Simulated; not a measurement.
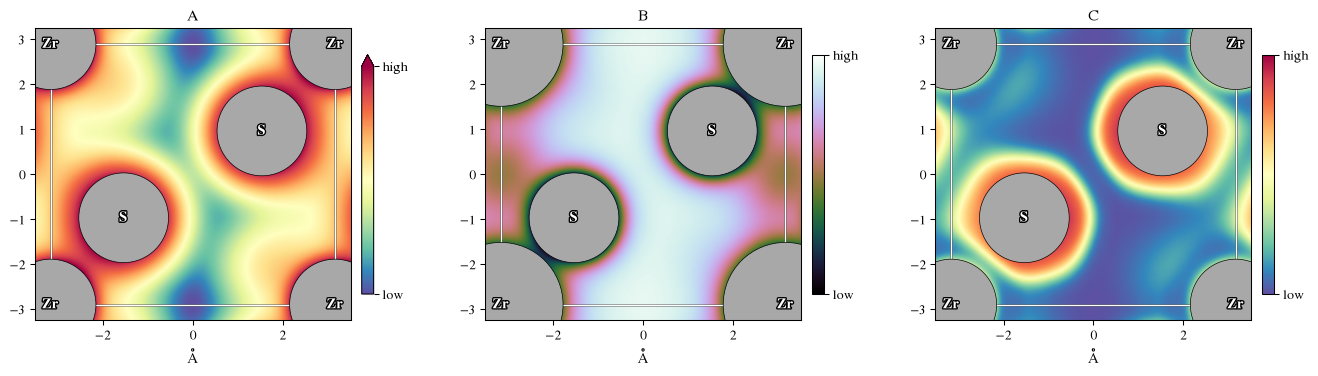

ZrS2: 3 fields on the (110) plane of the conventional cell, with unlabelled colour scales. Grey discs cover the atomic cores.

Space group P-3m1; not relaxed (largest force 0.6 eV/Å); computed pressure about 4 GPa in this cell; PAW files of the earlier set (soft_1).

The calculation used DFT LDA, scalar-relativistic, plane waves, PAW.

The panels show electron localisation function, electrostatic potential energy of an electron and valence pseudo-density in some order. Assign them.

Answer. Panel A: valence pseudo-density. Panel B: electrostatic potential energy of an electron (low next to the atoms, rising into the space between them). Panel C: electron localisation function. From the grid: Zr–S (2.52 Å): the density is about 0.46 e/Å³ at the midpoint; the ELF peaks at about 0.85 in the valence shell of S, 0.8 Å from its nucleus, and is about 0.35 at the midpoint.

Timing: the LDA single point behind this (3 atoms in its input) took 15 s (wall time) on one thread of Arm Neoverse N1, with a peak memory of 0.35 GiB. The host was shared, so the time is rough. The program was a development build.
